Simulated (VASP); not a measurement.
## Optical-spectrum calculation of TiRh (part 2 of 3)

The same run, continued: TiRh (P4/mmm, 2 atoms in the cell); Kohn-Sham DFT of a periodic cell, AM05 with D4, VASP PAW PBE potentials, recommended, no spin polarisation (VASP 6.6.1); cutoff 300 eV, 9×9×8 k-mesh, Gaussian smearing of 0.05 eV. The structure derives from an entry of the Crystallography Open Database. The settings are looser than a standard set-up, so the numbers are not reference values.

Geometry of the input (Å; fractional positions):
```
2.9880  0.0000  0.0000
0.0000  2.9880  0.0000
0.0000  0.0000  3.3500
Rh 0.0000  0.0000  0.0000
Ti 0.5000  0.5000  0.5000
```

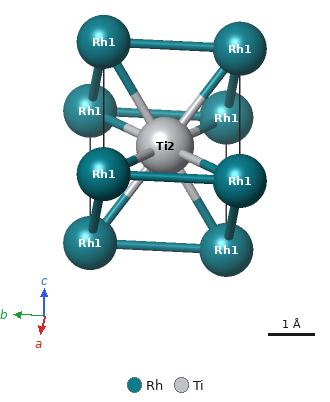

**Figure 1.** The input geometry (ball-and-stick view of the cell of the calculation, seen at an oblique angle; atoms are numbered from 1 in the order of the input).

### Parts of OUTCAR, continued
```
  Edisp (eV):   -0.55703

  FORCE on cell =-STRESS in cart. coord.  units (eV):
  Direction    XX          YY          ZZ          XY          YZ          ZX
  --------------------------------------------------------------------------------------
  -------------------------------------------------------------------------------------
  Total      -2.15467    -2.15467    -1.46406     0.00000     0.00000    -0.00000
  in kB    -115.42109  -115.42109   -78.42680     0.00000     0.00000    -0.00000
  external pressure =     -103.09 kB  Pullay stress =        0.00 kB

 VOLUME and BASIS-vectors are now :
 -----------------------------------------------------------------------------
  energy-cutoff  :      300.00
  volume of cell :       29.91
      direct lattice vectors                 reciprocal lattice vectors
     2.988000000  0.000000000  0.000000000     0.334672021  0.000000000  0.000000000
     0.000000000  2.988000000  0.000000000     0.000000000  0.334672021  0.000000000
     0.000000000  0.000000000  3.350000000     0.000000000  0.000000000  0.298507463

 POSITION                                       TOTAL-FORCE (eV/Angst)
 -----------------------------------------------------------------------------------
      0.00000      0.00000      0.00000         0.000000      0.000000      0.000000
      1.49400      1.49400      1.67500         0.000000      0.000000      0.000000
 -----------------------------------------------------------------------------------
    total drift:                                0.000000     -0.000000     -0.000000

  FREE ENERGIE OF THE ION-ELECTRON SYSTEM (eV)
  ---------------------------------------------------
  free  energy   TOTEN  =       -17.9452485459 eV

  energy  without entropy=      -17.9421902803  energy(sigma->0) =      -17.94371941

 electrical conductivity sigma (Mega S m-1) (frequency dependency in vasprun.xml)
  --------------------------------------------------------------------------------------
       0.045       0.000       0.000
       0.000       0.045      -0.000
       0.000       0.000       0.199

  frequency dependent IMAGINARY DIELECTRIC FUNCTION (independent particle, no local field effects) density-density
     E(ev)      X         Y         Z        XY        YZ        ZX
  --------------------------------------------------------------------------------------------------------------
     0.00000     0.00000     0.00000     0.00000     0.00000     0.00000     0.00000
     1.30761    23.19692    23.19692    15.91542    -0.00000    -0.00000    -0.00000
     2.61521    19.73931    19.73931    16.60052    -0.00000     0.00000    -0.00000
     3.92282    19.68764    19.68764    25.81622    -0.00000    -0.00000     0.00000
     5.23043     9.25538     9.25538     7.15146    -0.00000     0.00000     0.00000
     6.53804     3.89716     3.89716     4.08821    -0.00000     0.00000     0.00000
     7.84564     1.61497     1.61497     1.44412    -0.00000     0.00000     0.00000
     9.15325     1.94778     1.94778     1.75225    -0.00000    -0.00000     0.00000
    10.46086     1.56494     1.56494     1.64951    -0.00000     0.00000     0.00000
    11.76846     1.82910     1.82910     1.44351    -0.00000     0.00000     0.00000
    13.07607     1.42273     1.42273     2.08777    -0.00000     0.00000    -0.00000
    14.38368     1.63764     1.63764     1.34709    -0.00000     0.00000    -0.00000
    15.69129     1.77289     1.77289     2.17293    -0.00000     0.00000    -0.00000
    16.99889     1.48534     1.48534     1.95440    -0.00000    -0.00000     0.00000
    18.30650     1.87791     1.87791     1.27255    -0.00000    -0.00000     0.00000
    19.61411     1.38104     1.38104     1.07571    -0.00000    -0.00000    -0.00000
    20.92171     0.92578     0.92578     1.08036    -0.00000    -0.00000     0.00000
    22.22932     0.72070     0.72070     0.79855    -0.00000     0.00000    -0.00000
    23.53693     0.64627     0.64627     0.69091    -0.00000     0.00000    -0.00000
    24.84454     0.50385     0.50385     0.49007    -0.00000     0.00000     0.00000
    26.15214     0.54672     0.54672     0.49985    -0.00000     0.00000     0.00000
    27.45975     0.44293     0.44293     0.43166    -0.00000     0.00000     0.00000
    28.76736     0.50245     0.50245     0.49670    -0.00000     0.00000     0.00000
    30.07496     0.46875     0.46875     0.42611    -0.00000    -0.00000     0.00000
    31.38257     0.32667     0.32667     0.38291    -0.00000     0.00000    -0.00000
    32.69018     0.36669     0.36669     0.30424    -0.00000    -0.00000     0.00000
    33.99778     2.32511     2.32511     2.05114    -0.00000     0.00000     0.00000
    35.30539     1.73259     1.73259     1.98410    -0.00000    -0.00000    -0.00000
    36.61300     0.66576     0.66576     0.75551    -0.00000     0.00000     0.00000
    37.92061     0.51695     0.51695     0.48941    -0.00000     0.00000    -0.00000
    39.22821     0.38295     0.38295     0.36955    -0.00000     0.00000    -0.00000
    40.53582     0.24685     0.24685     0.25996    -0.00000     0.00000    -0.00000
    41.84343     0.34029     0.34029     0.35446    -0.00000    -0.00000    -0.00000
    43.15103     0.31703     0.31703     0.29516    -0.00000    -0.00000    -0.00000
    44.45864     0.22396     0.22396     0.18980    -0.00000     0.00000    -0.00000
    45.76625     0.23746     0.23746     0.20464    -0.00000     0.00000     0.00000
    47.07386     0.89825     0.89825     0.68605    -0.00000     0.00000     0.00000
    48.38146     0.45537     0.45537     0.37855     0.00000     0.00000     0.00000
    49.68907     0.21217     0.21217     0.20907    -0.00000    -0.00000     0.00000
    50.99668     0.15123     0.15123     0.14016     0.00000    -0.00000    -0.00000
    52.30428     0.09724     0.09724     0.07958    -0.00000    -0.00000     0.00000
    53.61189     0.04185     0.04185     0.05326    -0.00000     0.00000     0.00000
    54.91950     0.09514     0.09514     0.13639    -0.00000     0.00000     0.00000
    56.22711     0.12506     0.12506     0.13333    -0.00000     0.00000     0.00000
    57.53471     0.06180     0.06180     0.04541    -0.00000     0.00000    -0.00000
    58.84232     0.05976     0.05976     0.04580    -0.00000    -0.00000    -0.00000
    60.14993     0.06678     0.06678     0.05577    -0.00000     0.00000     0.00000
    61.45753     0.04563     0.04563     0.06295    -0.00000     0.00000    -0.00000
    62.76514     0.03677     0.03677     0.06973    -0.00000     0.00000    -0.00000
    64.07275     0.03579     0.03579     0.03565    -0.00000     0.00000     0.00000
    65.38036     0.04449     0.04449     0.04017    -0.00000    -0.00000    -0.00000
    66.68796     0.10611     0.10611     0.12472    -0.00000     0.00000     0.00000
    67.99557     0.08241     0.08241     0.07110    -0.00000     0.00000     0.00000
    69.30318     0.02504     0.02504     0.02231    -0.00000    -0.00000     0.00000
    70.61078     0.03135     0.03135     0.02510    -0.00000     0.00000     0.00000
    71.91839     0.02590     0.02590     0.02859    -0.00000    -0.00000     0.00000
    73.22600     0.03089     0.03089     0.02981    -0.00000    -0.00000     0.00000
    74.53361     0.02314     0.02314     0.01978    -0.00000    -0.00000    -0.00000
    75.84121     0.01856     0.01856     0.01941    -0.00000     0.00000    -0.00000
    77.14882     0.02093     0.02093     0.01944    -0.00000     0.00000    -0.00000
    78.45643     0.01743     0.01743     0.01807    -0.00000     0.00000    -0.00000
    79.76403     0.01895     0.01895     0.01845    -0.00000    -0.00000     0.00000
    81.07164     0.01020     0.01020     0.01113     0.00000     0.00000     0.00000
    82.37925     0.00923     0.00923     0.00963     0.00000    -0.00000     0.00000
    83.68686     0.01231     0.01231     0.01032     0.00000    -0.00000     0.00000
    84.99446     0.00976     0.00976     0.01081     0.00000    -0.00000     0.00000
    86.30207     0.00946     0.00946     0.01353     0.00000     0.00000     0.00000
    87.60968     0.00611     0.00611     0.00494     0.00000    -0.00000     0.00000
    88.91728     0.00666     0.00666     0.00498     0.00000     0.00000    -0.00000
    90.22489     0.00537     0.00537     0.00610     0.00000    -0.00000    -0.00000
    91.53250     0.00542     0.00542     0.00404     0.00000     0.00000    -0.00000
    92.84011     0.00466     0.00466     0.00405     0.00000    -0.00000     0.00000
    94.14771     0.00208     0.00208     0.00244    -0.00000     0.00000     0.00000
    95.45532     0.00289     0.00289     0.00291    -0.00000    -0.00000    -0.00000
    96.76293     0.00412     0.00412     0.00284    -0.00000     0.00000     0.00000
    98.07053     0.00325     0.00325     0.00267    -0.00000    -0.00000    -0.00000
    99.37814     0.00274     0.00274     0.00386    -0.00000    -0.00000    -0.00000
   100.68575     0.00229     0.00229     0.00226    -0.00000     0.00000    -0.00000
   101.99335     0.00169     0.00169     0.00306    -0.00000    -0.00000    -0.00000
   103.30096     0.00152     0.00152     0.00253    -0.00000     0.00000     0.00000
   104.60857     0.00087     0.00087     0.00100     0.00000     0.00000     0.00000
   105.91618     0.00026     0.00026     0.00029     0.00000     0.00000     0.00000
   107.22378     0.00029     0.00029     0.00028     0.00000     0.00000     0.00000
   108.53139     0.00020     0.00020     0.00020     0.00000     0.00000     0.00000
   109.83900     0.00019     0.00019     0.00019     0.00000     0.00000    -0.00000
   111.14660     0.00018     0.00018     0.00018     0.00000     0.00000    -0.00000
   112.45421     0.00017     0.00017     0.00017     0.00000     0.00000    -0.00000
   113.76182     0.00016     0.00016     0.00016     0.00000     0.00000    -0.00000
   115.06943     0.00015     0.00015     0.00015     0.00000     0.00000    -0.00000
   116.37703     0.00014     0.00014     0.00014     0.00000     0.00000    -0.00000
   117.68464     0.00014     0.00014     0.00014     0.00000     0.00000    -0.00000
   118.99225     0.00013     0.00013     0.00013     0.00000     0.00000    -0.00000
   120.29985     0.00013     0.00013     0.00013     0.00000     0.00000    -0.00000
   121.60746     0.00012     0.00012     0.00012     0.00000     0.00000    -0.00000
   122.91507     0.00012     0.00012     0.00012     0.00000     0.00000    -0.00000
   124.22268     0.00011     0.00011     0.00011     0.00000     0.00000    -0.00000
   125.53028     0.00011     0.00011     0.00011     0.00000     0.00000    -0.00000
   126.83789     0.00011     0.00011     0.00010     0.00000     0.00000    -0.00000
   128.14550     0.00010     0.00010     0.00010     0.00000     0.00000    -0.00000
   129.45310     0.00010     0.00010     0.00010     0.00000     0.00000    -0.00000

  frequency dependent      REAL DIELECTRIC FUNCTION (independent particle, no local field effects) density-density
     E(ev)        X           Y           Z          XY          YZ          ZX
  --------------------------------------------------------------------------------------------------------------
     0.00000    43.03003    43.03003   122.35962    -0.00000     0.00000     0.00000
     1.30761    19.77034    19.77034    15.14242    -0.00000     0.00000    -0.00000
     2.61521    11.90306    11.90306    23.89700    -0.00000     0.00000    -0.00000
     3.92282    -6.01794    -6.01794    -4.23587     0.00000    -0.00000     0.00000
     5.23043    -5.90467    -5.90467    -5.95060    -0.00000     0.00000     0.00000
     6.53804    -4.20950    -4.20950    -3.49130    -0.00000    -0.00000    -0.00000
     7.84564    -1.28411    -1.28411    -1.60316     0.00000     0.00000     0.00000
     9.15325    -0.10080    -0.10080    -1.34968    -0.00000     0.00000     0.00000
    10.46086     0.34035     0.34035     0.55995     0.00000     0.00000     0.00000
    11.76846     0.94395     0.94395    -0.10482    -0.00000    -0.00000    -0.00000
    13.07607     0.41763     0.41763     0.36001    -0.00000    -0.00000    -0.00000
    14.38368     0.36563     0.36563     0.83497     0.00000    -0.00000     0.00000
    15.69129     0.32842     0.32842     0.22356     0.00000    -0.00000     0.00000
    16.99889     1.27065     1.27065     0.40054     0.00000    -0.00000     0.00000
    18.30650     0.25871     0.25871    -0.02453     0.00000    -0.00000     0.00000
    19.61411     0.05607     0.05607     0.09294     0.00000     0.00000    -0.00000
    20.92171     0.00513     0.00513     0.46621     0.00000     0.00000     0.00000
    22.22932     0.33018     0.33018     0.05182     0.00000     0.00000     0.00000
    23.53693     0.42007     0.42007     0.41026     0.00000     0.00000    -0.00000
    24.84454     0.42600     0.42600     0.51735     0.00000    -0.00000     0.00000
    26.15214     0.57833     0.57833     0.56790     0.00000     0.00000     0.00000
    27.45975     0.68676     0.68676     0.78205     0.00000     0.00000     0.00000
    28.76736     0.76577     0.76577     0.73636     0.00000     0.00000     0.00000
    30.07496     1.00568     1.00568     0.89677     0.00000    -0.00000     0.00000
    31.38257     1.13556     1.13556     0.98352     0.00000     0.00000    -0.00000
    32.69018     1.58819     1.58819     1.53412     0.00000     0.00000     0.00000
    33.99778     1.73100     1.73100     2.17195     0.00000     0.00000     0.00000
    35.30539     0.53731     0.53731     0.39013     0.00000     0.00000     0.00000
    36.61300    -0.45480    -0.45480    -0.50887     0.00000     0.00000     0.00000
    37.92061    -0.05241    -0.05241     0.00092     0.00000    -0.00000    -0.00000
    39.22821     0.24336     0.24336     0.26431     0.00000    -0.00000     0.00000
    40.53582     0.36490     0.36490     0.34405     0.00000    -0.00000    -0.00000
    41.84343     0.55185     0.55185     0.57775     0.00000    -0.00000    -0.00000
    43.15103     0.53153     0.53153     0.49867     0.00000     0.00000     0.00000
    44.45864     0.59061     0.59061     0.58810     0.00000     0.00000     0.00000
    45.76625     0.72768     0.72768     0.71323     0.00000     0.00000     0.00000
    47.07386     0.84375     0.84375     0.72932     0.00000     0.00000    -0.00000
    48.38146     0.25620     0.25620     0.36920     0.00000     0.00000     0.00000
    49.68907     0.27847     0.27847     0.27816     0.00000     0.00000     0.00000
    50.99668     0.41939     0.41939     0.41983    -0.00000    -0.00000    -0.00000
    52.30428     0.47430     0.47430     0.52653    -0.00000    -0.00000    -0.00000
    53.61189     0.57180     0.57180     0.59246    -0.00000    -0.00000    -0.00000
    54.91950     0.70300     0.70300     0.73150    -0.00000     0.00000     0.00000
    56.22711     0.64872     0.64872     0.64724    -0.00000     0.00000    -0.00000
    57.53471     0.64194     0.64194     0.67739    -0.00000     0.00000    -0.00000
    58.84232     0.67730     0.67730     0.68978    -0.00000     0.00000     0.00000
    60.14993     0.70982     0.70982     0.72072    -0.00000    -0.00000     0.00000
    61.45753     0.74393     0.74393     0.75077    -0.00000    -0.00000     0.00000
    62.76514     0.79077     0.79077     0.78926    -0.00000    -0.00000    -0.00000
    64.07275     0.82121     0.82121     0.81623    -0.00000    -0.00000     0.00000
    65.38036     0.89595     0.89595     0.90858    -0.00000    -0.00000     0.00000
    66.68796     1.24098     1.24098     1.28029    -0.00000     0.00000     0.00000
    67.99557     0.34972     0.34972     0.37825    -0.00000    -0.00000    -0.00000
    69.30318     0.64211     0.64211     0.64368    -0.00000    -0.00000    -0.00000
    70.61078     0.69923     0.69923     0.70451    -0.00000    -0.00000    -0.00000
    71.91839     0.73466     0.73466     0.74117     0.00000    -0.00000    -0.00000
    73.22600     0.75611     0.75611     0.75674     0.00000    -0.00000    -0.00000
    74.53361     0.76770     0.76770     0.77402     0.00000    -0.00000    -0.00000
    75.84121     0.78541     0.78541     0.78779     0.00000    -0.00000    -0.00000
    77.14882     0.79840     0.79840     0.80288     0.00000    -0.00000    -0.00000
    78.45643     0.80399     0.80399     0.80843     0.00000    -0.00000     0.00000
    79.76403     0.81080     0.81080     0.81486    -0.00000    -0.00000    -0.00000
    81.07164     0.81666     0.81666     0.81910     0.00000    -0.00000     0.00000
    82.37925     0.83404     0.83404     0.83280     0.00000    -0.00000    -0.00000
    83.68686     0.83645     0.83645     0.83585     0.00000    -0.00000    -0.00000
    84.99446     0.84458     0.84458     0.84715     0.00000    -0.00000    -0.00000
    86.30207     0.84865     0.84865     0.84779     0.00000    -0.00000    -0.00000
    87.60968     0.85474     0.85474     0.85419     0.00000    -0.00000    -0.00000
    88.91728     0.86197     0.86197     0.86226     0.00000    -0.00000    -0.00000
    90.22489     0.86794     0.86794     0.86855     0.00000    -0.00000    -0.00000
    91.53250     0.87071     0.87071     0.87120    -0.00000    -0.00000    -0.00000
    92.84011     0.87292     0.87292     0.87421    -0.00000    -0.00000    -0.00000
    94.14771     0.87890     0.87890     0.87790    -0.00000    -0.00000    -0.00000
    95.45532     0.88249     0.88249     0.88403    -0.00000    -0.00000    -0.00000
    96.76293     0.88613     0.88613     0.88697     0.00000     0.00000    -0.00000
    98.07053     0.89019     0.89019     0.89217     0.00000    -0.00000    -0.00000
    99.37814     0.89309     0.89309     0.89443     0.00000    -0.00000    -0.00000
   100.68575     0.89647     0.89647     0.89855     0.00000    -0.00000     0.00000
   101.99335     0.89871     0.89871     0.90201     0.00000    -0.00000    -0.00000
   103.30096     0.90222     0.90222     0.90328     0.00000     0.00000     0.00000
   104.60857     0.90517     0.90517     0.90531     0.00000    -0.00000    -0.00000
   105.91618     0.90793     0.90793     0.90832     0.00000    -0.00000    -0.00000
   107.22378     0.91083     0.91083     0.91137     0.00000    -0.00000    -0.00000
   108.53139     0.91359     0.91359     0.91417     0.00000    -0.00000    -0.00000
   109.83900     0.91611     0.91611     0.91669     0.00000    -0.00000    -0.00000
   111.14660     0.91847     0.91847     0.91905     0.00000    -0.00000    -0.00000
   112.45421     0.92070     0.92070     0.92128     0.00000    -0.00000    -0.00000
   113.76182     0.92283     0.92283     0.92340     0.00000    -0.00000    -0.00000
   115.06943     0.92486     0.92486     0.92542     0.00000    -0.00000    -0.00000
   116.37703     0.92679     0.92679     0.92734     0.00000    -0.00000    -0.00000
   117.68464     0.92865     0.92865     0.92918     0.00000    -0.00000    -0.00000
   118.99225     0.93042     0.93042     0.93094     0.00000    -0.00000    -0.00000
   120.29985     0.93212     0.93212     0.93263     0.00000    -0.00000    -0.00000
   121.60746     0.93376     0.93376     0.93426     0.00000    -0.00000    -0.00000
   122.91507     0.93533     0.93533     0.93582     0.00000    -0.00000    -0.00000
   124.22268     0.93685     0.93685     0.93732     0.00000    -0.00000    -0.00000
   125.53028     0.93830     0.93830     0.93876     0.00000    -0.00000    -0.00000
   126.83789     0.93970     0.93970     0.94015     0.00000    -0.00000    -0.00000
   128.14550     0.94106     0.94106     0.94150     0.00000    -0.00000    -0.00000
   129.45310     0.94236     0.94236     0.94279     0.00000    -0.00000    -0.00000
```

The VASP run behind this (2 atoms in its input) took 44 s (wall time) on one MPI rank of Intel Xeon Platinum 8488C (Sapphire Rapids). Launch command: `mpirun -np 1 vasp_std > vasp.out`. The host was shared with other jobs, which can slow a run.
